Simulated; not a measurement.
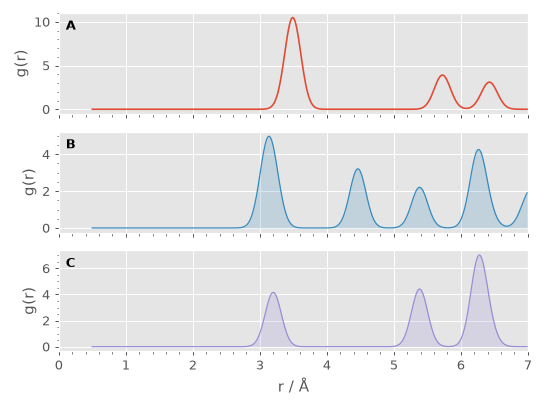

Partial pair correlation functions g(r) computed from the static structure of In2Bi, each distance broadened by a Gaussian of σ = 0.12 Å. It is based on the input geometry of an electronic-structure calculation (not necessarily at equilibrium).

```cif
data_structure
_symmetry_space_group_name_H-M 'P 1'
_symmetry_Int_Tables_number 1
_cell_length_a 5.3884
_cell_length_b 5.3884
_cell_length_c 3.2110
_cell_angle_alpha 90.000
_cell_angle_beta 90.000
_cell_angle_gamma 120.000
_cell_volume 80.74
loop_
_atom_site_label
_atom_site_type_symbol
_atom_site_fract_x
_atom_site_fract_y
_atom_site_fract_z
_atom_site_occupancy
In1 In 0.66667 0.33333 0.50000 1
In2 In 0.33333 0.66667 0.50000 1
Bi1 Bi 0.00000 0.00000 0.00000 1
```

The panels are unlabelled. Name the pair for each.

Answer. panel A is In–Bi (first distance 3.50 Å); panel B is In–In (first distance 3.11 Å); panel C is Bi–Bi (first distance 3.21 Å).

Give the first two coordination shells of each pair (distances closer than 0.12 Å counted as one shell; neighbours averaged over all atoms of the first element).

Answer.
```tsv
pair	first shell (Å)	neighbours in it	second shell (Å)	neighbours in the second
In–Bi	3.50	6 Bi per In	5.73	6
In–In	3.11–3.21	5 In per In	4.47	6
Bi–Bi	3.21	2 Bi per Bi	5.39	6
```

The LDA single point behind this (3 atoms in its input) took 14 s (wall time) on one thread (processor not recorded). The program was a development build.
